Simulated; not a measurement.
**NaSi₃BO₈: density, localisation and related maps**

The calculation's input:

```
crystal:
  lattice:
    - [6.8900552785, 0.0059403858, -0.0117209272]
    - [-2.1158790563, 6.9818748265, 0.0290926313]
    - [-1.4136265148, -3.7711671008, 6.3710528593]
  atoms:
    - { symbol: Na, position: [0.8679724201, 0.7361557196, 0.749156775] }
    - { symbol: Na, position: [0.1320275799, 0.2638442804, 0.250843225] }
    - { symbol: Si, position: [0.790224088, 0.1825931939, 0.8021353251] }
    - { symbol: Si, position: [0.209775912, 0.8174068061, 0.1978646749] }
    - { symbol: Si, position: [0.6775336897, 0.1920165604, 0.3980759299] }
    - { symbol: Si, position: [0.3224663103, 0.8079834396, 0.6019240701] }
    - { symbol: Si, position: [0.6438981691, 0.4445027121, 0.1752527227] }
    - { symbol: Si, position: [0.3561018309, 0.5554972879, 0.8247472773] }
    - { symbol: B, position: [0.7770410631, 0.8229700617, 0.1496409199] }
    - { symbol: B, position: [0.2229589369, 0.1770299383, 0.8503590801] }
    - { symbol: O, position: [0.9949162289, 0.855978612, 0.1298883311] }
    - { symbol: O, position: [0.0050837711, 0.144021388, 0.8701116689] }
    - { symbol: O, position: [0.723076244, 0.4200528817, 0.3840117107] }
    - { symbol: O, position: [0.276923756, 0.5799471183, 0.6159882893] }
    - { symbol: O, position: [0.7874117683, 0.0511004532, 0.2579686575] }
    - { symbol: O, position: [0.2125882317, 0.9488995468, 0.7420313425] }
    - { symbol: O, position: [0.7654932574, 0.3431791225, 0.0162173331] }
    - { symbol: O, position: [0.2345067426, 0.6568208775, 0.9837826669] }
    - { symbol: O, position: [0.7259190703, 0.7090517252, 0.2645735682] }
    - { symbol: O, position: [0.2740809297, 0.2909482748, 0.7354264318] }
    - { symbol: O, position: [0.790949227, 0.2905021669, 0.6500448199] }
    - { symbol: O, position: [0.209050773, 0.7094978331, 0.3499551801] }
    - { symbol: O, position: [0.6184899345, 0.6955648306, 0.9305710896] }
    - { symbol: O, position: [0.3815100655, 0.3044351694, 0.0694289104] }
    - { symbol: O, position: [0.5850432184, 0.9382436403, 0.6748585371] }
    - { symbol: O, position: [0.4149567816, 0.0617563597, 0.3251414629] }
basis:
  ecutwfc: 420
kpoints:
  mp_grid: { grid: [4, 4, 4] }
hamiltonian:
  xc: lda
scf:
  occupations: { method: gaussian, width: 0.02 }
output:
  forces: true
  stress: true
  eigenvalues: true
  write_density: true
  write_potential: true
  elf: true
  volumetric_format: npy
relax:
  adjacent_minimum: "off"
  f_tol: 0.005
  max_steps: 50
  cell: { stress_tol: 0.05 }
```

Launched as:

```sh
dft run input.yaml --threads 8 --pin off --max-ram 22528MiB --backend cpu --events-out ev --progress --plain --runs-dir out
```

Below, planes, directions and counts refer to the conventional cell (a = 6.77 Å, b = 7.11 Å, c = 7.38 Å, α = 115.56°, β = 100.51°, γ = 107.28°).

The fields are those of the relaxed geometry.

Space group P-1.

Level of theory: DFT LDA, scalar-relativistic, plane waves, PAW.

In a PAW calculation such maps are meaningful between the atoms, not at the nuclei.

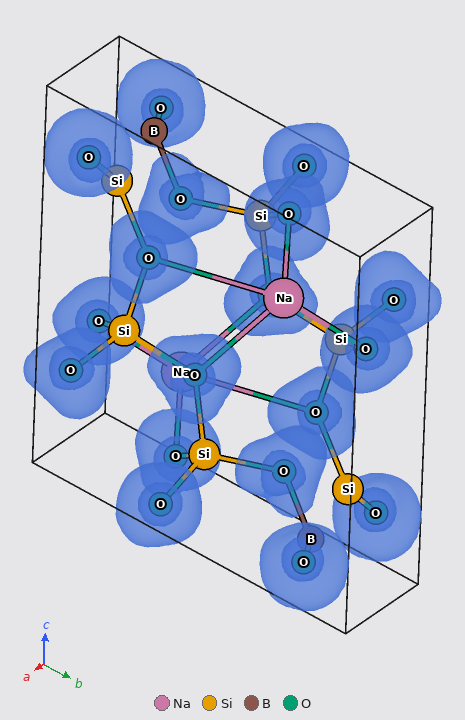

Figure 1. Isosurface of the ELF at 0.75 (blue), seen slightly off an axis. Core shells and regions of very low density are left out. Sticks mark near contacts.

Q: Identify the bonds, lone pairs and shells in this picture.

A: At this value the surface marks out 16 regions on O in which the atom's valence shell and bonds are merged, counted in one cell of 26 atoms. Regions shared between cells count once. Along the contacts the grid gives the following. B–O (1.44 Å): the ELF peaks at about 0.90 between the atoms; a polar covalent bond. Si–O (1.59 Å): the ELF peaks at about 0.85 between the atoms, as expected for a polar covalent bond.

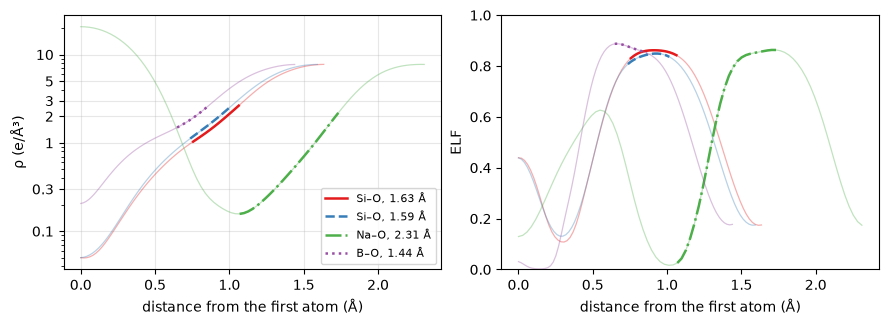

Figure 2. Valence electron density and electron localisation function along straight lines between neighbouring atoms. Thin, pale parts lie inside the atomic spheres.

Q: What kind of bonding do the profiles show?

A: Si–O (1.63 Å): ρ at the midpoint is about 1.2 e/Å³; the ELF peaks at about 0.85 between the atoms (a polar covalent bond).
Si–O (1.59 Å): ρ is about 1.3 e/Å³ halfway; the ELF peaks at about 0.85 between the atoms (a shared but strongly polarised pair).
Na–O (2.31 Å): the density is about 0.18 e/Å³ at the midpoint; the ELF peaks at about 0.85 in the valence shell of O, 0.6 Å from its nucleus, and is about 0.10 at the midpoint (a largely ionic contact).
B–O (1.44 Å): ρ at the midpoint is about 1.8 e/Å³; the ELF peaks at about 0.90 between the atoms; a polar covalent bond.

Q: Does the calculation give a band gap?

A: It is gapped, with a Kohn–Sham gap of 5.3 eV on the k-point mesh (the band edges may lie off the mesh, which would make the gap smaller).

Run time: the LDA cell relaxation behind this (26 atoms in its input) took 65 s on 8 threads of AMD EPYC 9R45 (Zen 5), with a peak memory of 2 GiB. The host was shared, and the program was a development build.
